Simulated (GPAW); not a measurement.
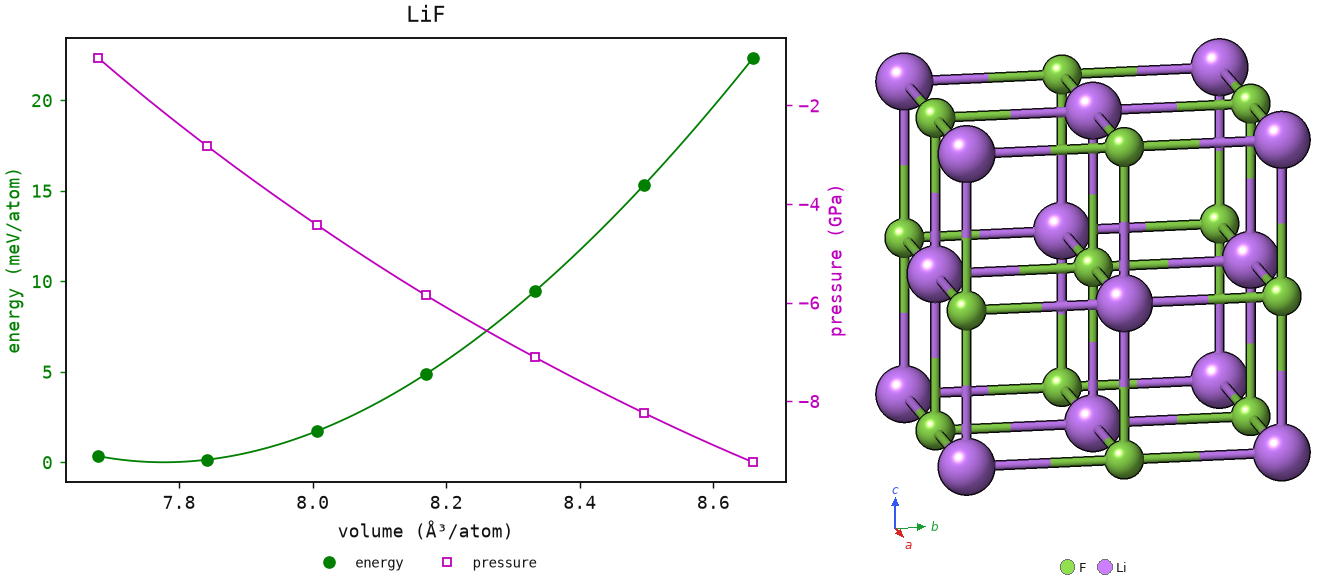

The figure shows the energy and pressure against volume for LiF, space group Fm-3m (No. 225). The conventional cell is drawn beside the plot.

Cell as given: a = 2.848 Å, b = 2.848 Å, c = 2.848 Å, α = 60.00°, β = 60.00°, γ = 60.00°; 2 atoms.

Calculation (GPAW 26.7.0): PAW DFT in plane waves, on a grid or in atomic orbitals, no spin polarisation; energies at scaled volumes of the given cell, shape and fractions fixed, counted from the fit's minimum, third-order Birch-Murnaghan fit. Level: LDA.

```tsv
setting	value
k mesh	11×11×11
occupations	Fermi–Dirac
smearing width	0.05 eV
potentials	GPAW PAW data sets (gpaw data 1.2.1)
wave cutoff	800 eV
program settings	basis pw
```

How stiff is the solid, and where is its volume at rest?

Answer. A third-order Birch–Murnaghan fit gives V0 = 7.78 Å³/atom, B0 = 85.7 GPa and B′ = 4.0.

How does the pressure vary with volume?

Answer. It falls from −1.04 GPa at volume 7.6790 Å³/atom to −9.24 GPa at 8.6593 Å³/atom.

Note: the fit and the printed pressures may not fully agree, or the minimum may lie near the end of the range.

Run time: the LDA equation of state behind this (2 atoms in its input) took 99 s on one thread of Arm Neoverse N1. The host was shared with other jobs, which can slow a run.
